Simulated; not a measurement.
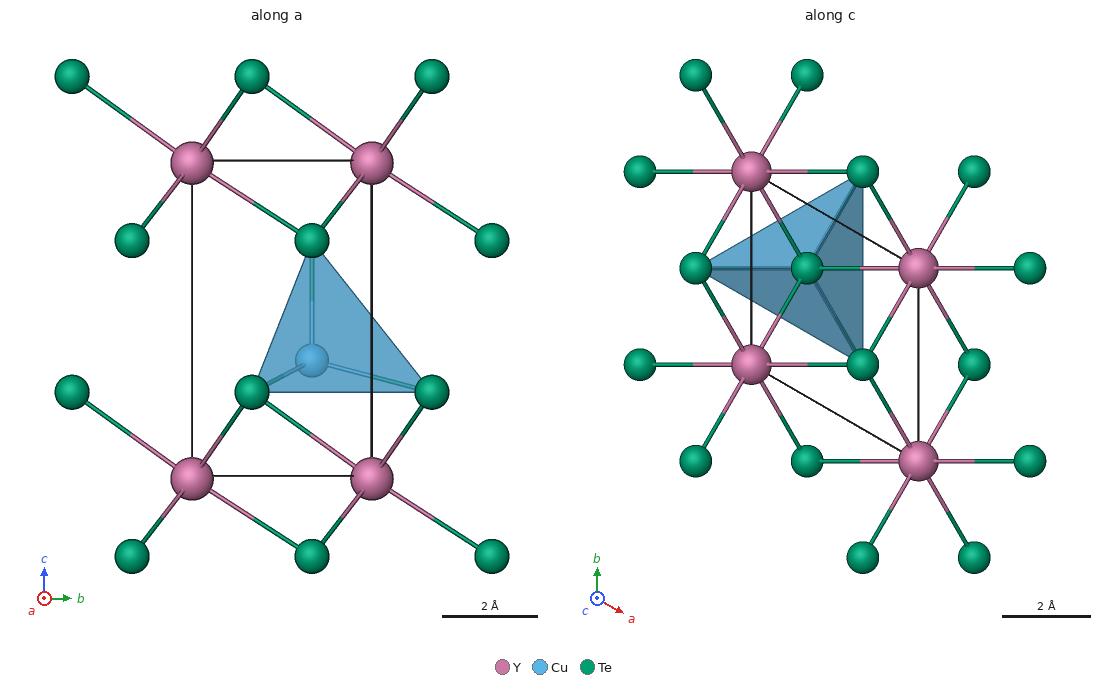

The crystal in a polyhedral representation, seen along the a axis and along the c axis. The simulation cell is outlined; an atom on or near a face, edge or corner is repeated at each equivalent position. Some atoms of the next cells are drawn as well.

The program read this input:
```yaml
crystal:
  lattice:
    - [4.4179126559, 0.0, 0.0]
    - [-2.208956328, 3.8260245917, 0.0]
    - [0.0, 0.0, 6.7153047284]
  atoms:
    - { symbol: "Y", position: [0.0, 1.0, 0.990561] }
    - { symbol: Cu, position: [0.3333333333, 0.6666666667, 0.365326] }
    - { symbol: Te, position: [0.3333333333, 0.6666666667, 0.745139] }
    - { symbol: Te, position: [0.6666666667, 0.3333333333, 0.264974] }
basis:
  ecutwfc: 420
kpoints:
  mp_grid: { grid: [12, 12, 6] }
hamiltonian:
  xc: pbe
scf:
  occupations: { method: gaussian, width: 0.05 }
output:
  forces: true
  stress: true
  eigenvalues: true
```

All computed values are from the program, DFT PBE, scalar-relativistic, plane waves, PAW. Settings: wavefunction cutoff 420 eV, a 12×12×6 mesh of k-points, Gaussian smearing of 0.05 eV, no spin polarisation.

Question: How large a gap does the method give, if there is one?

Answer: A semiconductor at this level, with a gap of 0.55 eV on the k-mesh (the true edges may lie between mesh points, so the gap can be somewhat smaller).

Question: Give the pressure and its sign.

Answer: The computed pressure is 0.3 GPa (compressed: it would expand). The stress isn't hydrostatic: its largest component is 2.3 GPa in size.

The model was built from a structure listed in the Materials Project. The cell was then strained or its atoms displaced on purpose. It was run through an electronic-structure code as a DFT input.

Run time: the PBE single point behind this (4 atoms in its input) took 16 s on one thread (processor not recorded). The program was a development build.
